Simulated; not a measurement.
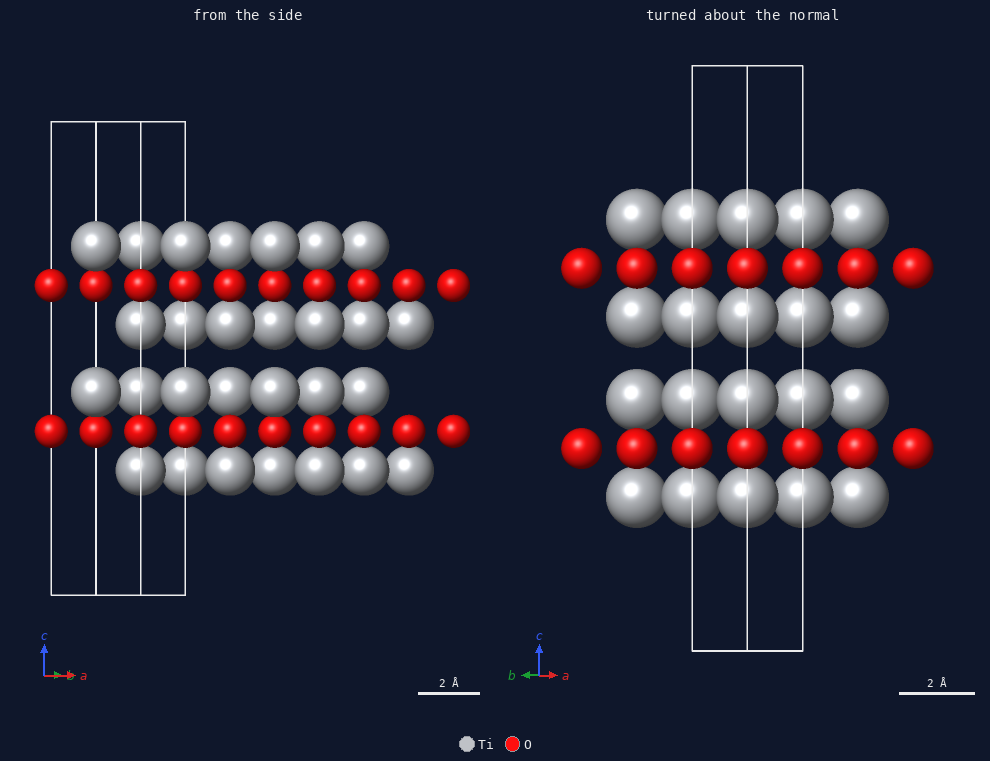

A spheres-only picture of a periodic slab, seen from the side and turned about the normal. The surface normal points up in side views; the box is the simulation cell. 3×3 cells are drawn in the plane, with atoms at the edges repeated.

The cell holds 4 Ti, 2 O.

> How is each face terminated?

The top face ends in Ti, the bottom face in Ti. The two faces are alike.

> What is the thickness of the slab?

About 7 Å from the lowest to the highest atom, with about 8 Å of vacuum to the next image.

> How are the atomic planes stacked?

Six planes: Ti / O / Ti / Ti / O / Ti.

The initial geometry was a structure as deposited in the Crystallography Open Database. The crystal was then opened or pressed together across a cut. It was the input of a calculation with the program.

The r2SCAN single point behind this (6 atoms in its input) took 33 s (wall time) on 2 threads of virtual AMD Turin (Zen 5), with a peak memory of 1.1 GiB. The host was shared with other jobs. The program was a development build.
